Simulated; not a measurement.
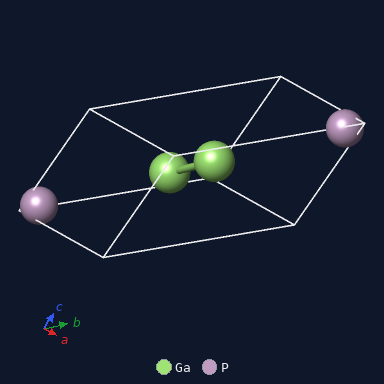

System: GaP, space group R-3m (No. 166). The picture shows the cell.

Structure:
```yaml
crystal:
  lattice:
    - [1.94302, 1.12180, 6.43081]
    - [-1.94302, 1.12180, 6.43081]
    - [0.00000, -2.24360, 6.43081]
  atoms:
    - { symbol: Ga, position: [0.43537, 0.43537, 0.43537] }
    - { symbol: Ga, position: [0.56463, 0.56463, 0.56463] }
    - { symbol: P, position: [0.05739, 0.05739, 0.05739] }
    - { symbol: P, position: [0.94261, 0.94261, 0.94261] }
```

How it was computed, with an electronic-structure code: deformation of a crystal at fixed volume, lengths along the axis scaled against those across it, fractional coordinates fixed, by plane-wave density functional theory with PAW datasets, free energies less that of the undisturbed cell, pressure positive in compression; scalar-relativistic. Level: LDA, no spin polarisation.

- wave cutoff: 420 eV
- k mesh: 12×12×12
- occupations: Gaussian
- smearing width: 0.05 eV
- k shift: (0, 0, 0) (mesh steps)
- start: as given
- path: axial
- axis direction: (0, 0, 1) (Cartesian unit vector)

Predict the energy change and pressure against relative axial ratio. The relative axial ratio takes the values 0.80, 0.85, 0.92, 0.96, 1.00, 1.05, 1.10, 1.20, 1.30.

The energy change is 465 meV/atom at relative axial ratio 0.80 and 384 meV/atom at 1.30; the lowest computed point is at relative axial ratio 1.00 (0 meV/atom), in a single well. The pressure goes from 4.892 GPa at relative axial ratio 0.80 to 0.161 GPa at 1.30, not monotonically, with a low of −4.885 GPa at 1.05, and changes sign near 0.86 and 1.29.

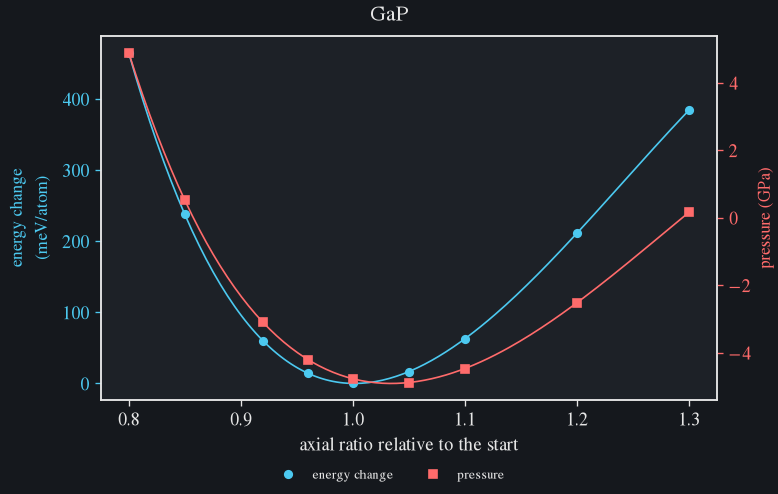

Note: gap closes along the scan on a mesh chosen for the insulator; reference crystal is not relaxed; the atomic fractions, and in a volume scan the shape, are frozen while scaling, which makes layered, chain and framework solids too stiff.

Time and hardware: 9 of the runs behind this (LDA single point; inputs of 4 atoms) took 16 to 33 s of wall time each (median 22 s), on one thread of Intel Xeon at 2.7 GHz. Launch command: `dft run input.yaml --threads 1 --pin off --max-ram 2560MiB --backend cpu --events-out ev --progress --plain --runs-dir out`. The hosts were shared with other jobs. The program was a development build.
